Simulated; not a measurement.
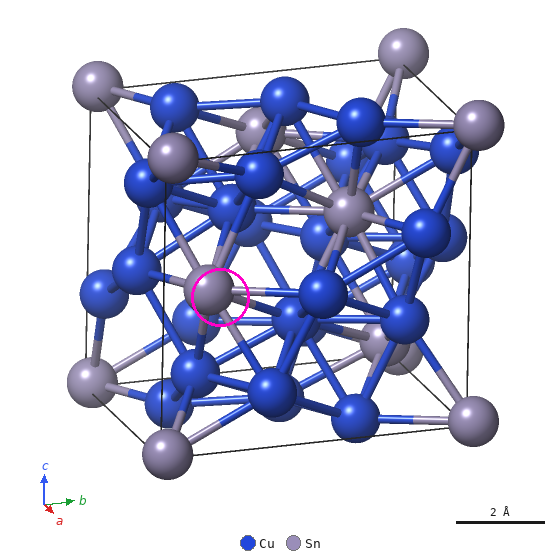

The crystal in a ball-and-stick representation, seen slightly off an axis. One supercell is outlined, and atoms on its boundary appear in each equivalent place. The host is Cu3Sn, in a cell of 24 sites, and the cell is neutral. A ring marks the defect's site.

Question: What imperfection does the supercell contain?

Answer: A tin vacancy. Around the empty site lie twelve Cu at about 2.7 Å.

The atoms were relaxed in the host's cell with the program, DFT PBE, scalar-relativistic, plane waves, PAW.

The PBE relaxation behind this took 3.6 min of wall time on 4 threads of Intel Xeon Platinum 8259CL (Skylake/Cascade Lake). Shared machine; development build.
